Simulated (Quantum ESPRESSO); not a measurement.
# Energy of CrAgS$_{2}$ along an even scaling of the cell

System: CrAgS$_{2}$ (R3m, 4 atoms in the cell).
Method: Kohn-Sham DFT of a periodic cell, LDA, PseudoDojo 0.4.1 SR LDA standard, spin-polarised (Quantum ESPRESSO 7.5).

The 5 runs differ only in the geometry, by an even scaling of the cell at fixed fractional positions. The structure derives from an entry of the Crystallography Open Database.

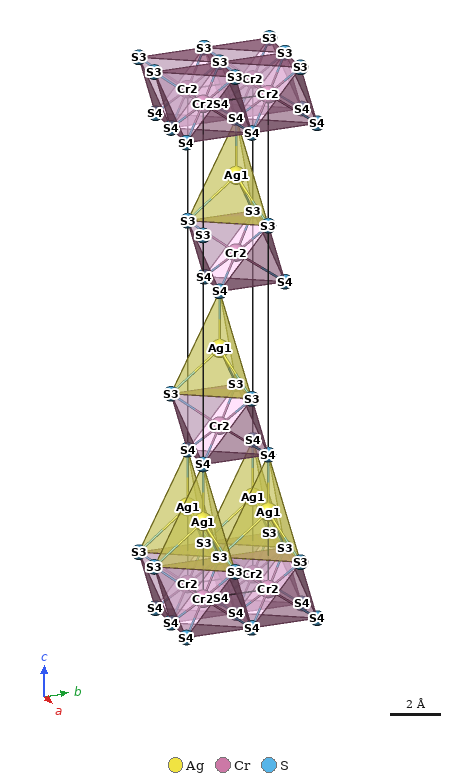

Figure 1. The structure of run 3 (polyhedral view of the cell 3 times as large as that of the calculation, set on its symmetry axes, seen slightly off an axis; polyhedra are completed across the faces of the cell; atoms are numbered from 1 in the order of the input).

### Input of run 3
```
&CONTROL
  calculation = 'scf'
  prefix = 'pwscf'
  outdir = './tmp'
  pseudo_dir = './pseudo'
  tprnfor = .true.
  tstress = .true.
  disk_io = 'nowf'
/
&SYSTEM
  ibrav = 0
  nat = 4
  ntyp = 3
  ecutwfc = 94
  nbnd = 34
  occupations = 'smearing'
  smearing = 'fd'
  degauss = 0.00367493
  nspin = 2
  starting_magnetization(1) = 0
  starting_magnetization(2) = 0.2143
  starting_magnetization(3) = 0
/
&ELECTRONS
  conv_thr = 8d-10
  electron_maxstep = 120
  mixing_beta = 0.3
/
ATOMIC_SPECIES
Ag   107.8682 Ag.upf
Cr    51.9961 Cr.upf
S     32.0600 S.upf
CELL_PARAMETERS angstrom
   1.7369634048    1.0028362893    6.7811798275
  -1.7369634048    1.0028362893    6.7811798275
   0.0000000000   -2.0056725787    6.7811798275
ATOMIC_POSITIONS crystal
Ag     0.8440000000    0.8440000000    0.8440000000
Cr     0.0000000000    0.0000000000    0.0000000000
S      0.2659000000    0.2659000000    0.2659000000
S      0.7287000000    0.7287000000    0.7287000000
K_POINTS automatic
4 4 4 0 0 0
```

Command:
```bash
OMP_NUM_THREADS=1 pw.x -in pw.in > pw.out
```

Run 2 differs from it as follows:
```diff
-   1.7369634048    1.0028362893    6.7811798275
-  -1.7369634048    1.0028362893    6.7811798275
-   0.0000000000   -2.0056725787    6.7811798275
+   1.7250660218    0.9959673320    6.7347319326
+  -1.7250660218    0.9959673320    6.7347319326
+   0.0000000000   -1.9919346641    6.7347319326
```

### Results, with one run withheld

```csv
run,volume per atom (Å³),"free energy per atom, from the lowest run given (meV)",pressure (GPa),gap on the mesh (eV)
1,16.995,0.00,−1.07,0.33
2,17.357,?,?,?
3,17.718,14.11,−5.05,0.50
4,18.080,27.40,−6.71,0.57
5,18.441,44.21,−8.18,0.63
```

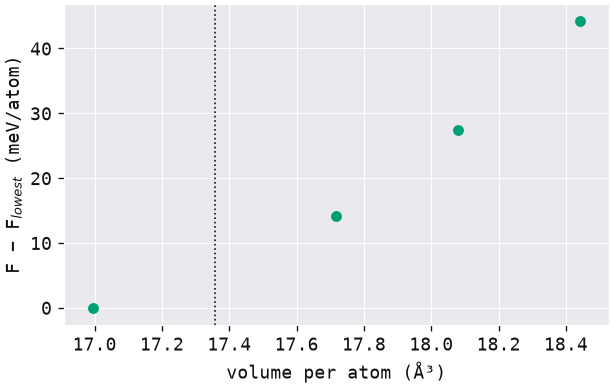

Figure 2. Free energy per atom of the runs given; the dotted line marks run 2.

What should run 2 give?

A quadratic polynomial in V^(−2/3) (the Birch–Murnaghan form), fitted to the 4 runs given, misses them by at most 0.01 meV per atom. With x = V^(−2/3) − 0.14671 Å⁻², it reads F = 16.636 − 6130.7 x + 5.4499e+05 x² (meV per atom). At run 2 it gives 4.85 meV per atom, and the run itself gives 4.81. The slope of the fit gives a pressure −dF/dV of −3.17 GPa there, and the run prints −3.18 GPa. The fit has no minimum inside this range. The gap on the mesh goes, without turning, from 0.33 eV in run 1 to 0.63 eV in run 5; run 2 has 0.41 eV. These are gaps of this functional on this mesh, which can miss the band edges; they aren't the measured gap.

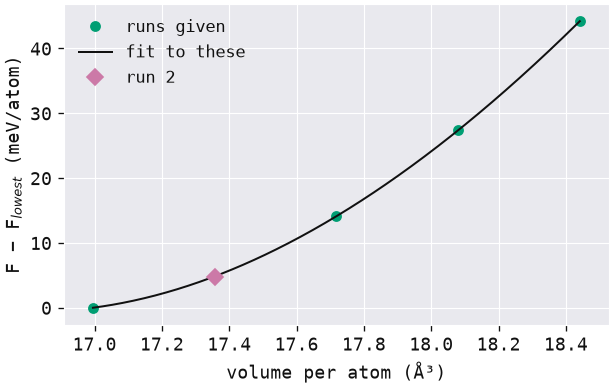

Figure 3. The fit and the withheld run.

### Some lines of the output (run 2)
```
[...]
     total energy              =    -532.20224025 Ry
     total energy              =    -532.20407802 Ry
     total energy              =    -532.20444187 Ry
     total energy              =    -532.20458354 Ry
     total energy              =    -532.20459530 Ry
     total energy              =    -532.20460162 Ry
     total energy              =    -532.20460161 Ry
     total energy              =    -532.20460191 Ry
     total energy              =    -532.20460194 Ry
     the Fermi energy is    10.9680 ev
!    total energy              =    -532.20460194 Ry
     The total energy is F=E-TS. E is the sum of the following terms:
     Computing stress (Cartesian axis) and pressure
          total   stress  (Ry/bohr**3)                   (kbar)     P=      -31.76
```

Notes: Points of doubt noted for this run: coarse mesh. Semilocal DFT without U tends to delocalise the d electrons of such compounds and to underestimate the gap.

Time and hardware: 5 timed runs behind this (LDA single point; inputs of 4 atoms) took 7 to 7.1 min of wall time each (median 7.1 min), on one thread of Arm Neoverse V2. The hosts were shared with other jobs.
